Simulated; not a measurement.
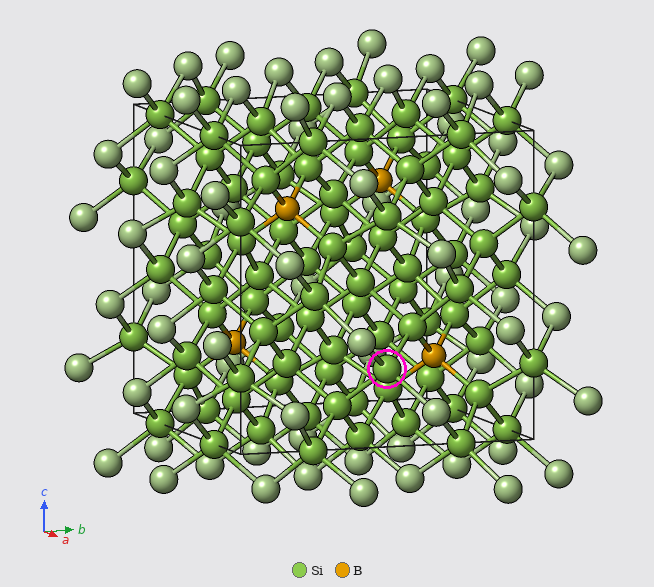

We look at a ball-and-stick model of the crystal slightly off an axis. One drawn cell (a repeat of the simulation cell) is outlined, and atoms on its boundary appear in each equivalent place. Periodic images bonded to atoms of the box are shown as well, in fainter colours.

The cell is given by a = 10.940 Å, b = 10.940 Å, c = 10.940 Å, α = 90.00°, β = 90.00°, γ = 90.00°.

The composition is Si₁₅B.

### To which atoms is each B bonded?

Four Si in a tetrahedral arrangement at about 2.2 Å.

### What sits at the ringed site, and what is around it?

It is a silicon atom, bonded to four Si in a distorted tetrahedral arrangement at about 2.4 Å.

### In how many dimensions do the bonds extend?

The bonds build a three-dimensional framework.

It derives from a structure listed in the Materials Project, repeated into a supercell with a point defect put in. The atoms were relaxed in a fixed cell with the program, DFT PBE, scalar-relativistic, plane waves, PAW.

Cost: the PBE relaxation behind this (16 atoms in its input) took 2 min of wall time on 4 threads of Intel Xeon at 2.1 GHz (Emerald Rapids), with a peak memory of 0.96 GiB. The host was shared with other jobs. The program was a development build.
